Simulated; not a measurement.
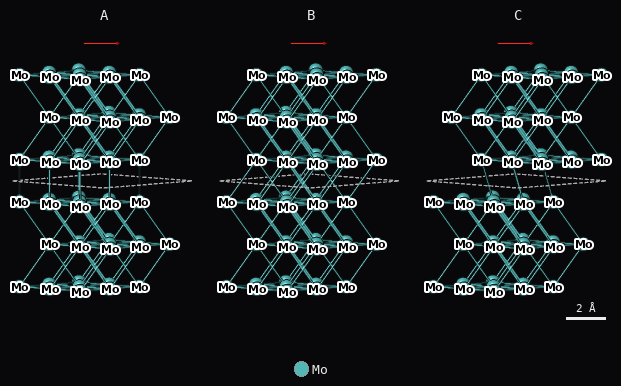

Energy scan for solid Mo (Im-3m), in which the crystal above a cut along the (0 1 1) plane of the conventional cell (between a plane of Mo below and one of Mo above, 2.22 Å apart) is slid rigidly by fractions of an in-plane lattice vector 3.14 Å long (a generalised stacking fault). One cut stands in each cell, which starts 8.9 Å high; nothing is relaxed, and the dashed outline marks the cut, the arrow on top the direction of slip. The picture is a ball-and-stick view of the layers on both sides of the cut, seen from the side, nearly along the cut plane.

Level of theory: DFT PBEsol, scalar-relativistic, plane waves, PAW. (plane-wave cutoff 420 eV; k-point mesh 18 × 18 × 6; occupations gaussian; smearing width 0.15 eV; no spin polarisation). Energies (free energies at the smearing named) are counted from the cell as listed in its source, which wasn't relaxed.

Q: Order these geometries by energy, lowest first.

A: Lowest first: B (the slip 0.00, 0 mJ/m²), C (the slip 0.30, 2080 mJ/m²), A (the slip 0.50, 3436 mJ/m²). Over the whole scan: the curve starts and ends at zero, since a full lattice vector restores the crystal. Its highest computed point is 3436 mJ/m² at slip 0.50, which the unstable stacking-fault energy of this rigid path equals or slightly exceeds. No local minimum shows among the points, so there is no metastable fault on this line. The path is symmetric about half-way. Relaxation across the fault would lower the values.

Time and hardware: 6 of the runs behind this (PBEsol single point; inputs of 4 atoms) took 19 to 32 s of wall time each (median 24 s), on 2 threads of Arm Neoverse V2 or Intel Xeon Platinum 8259CL (Skylake/Cascade Lake). Launch command: `dft run input.yaml --threads 2 --pin off --max-ram 5120MiB --backend cpu --events-out ev --progress --plain --runs-dir out`. The hosts were shared with other jobs. The program was a development build.
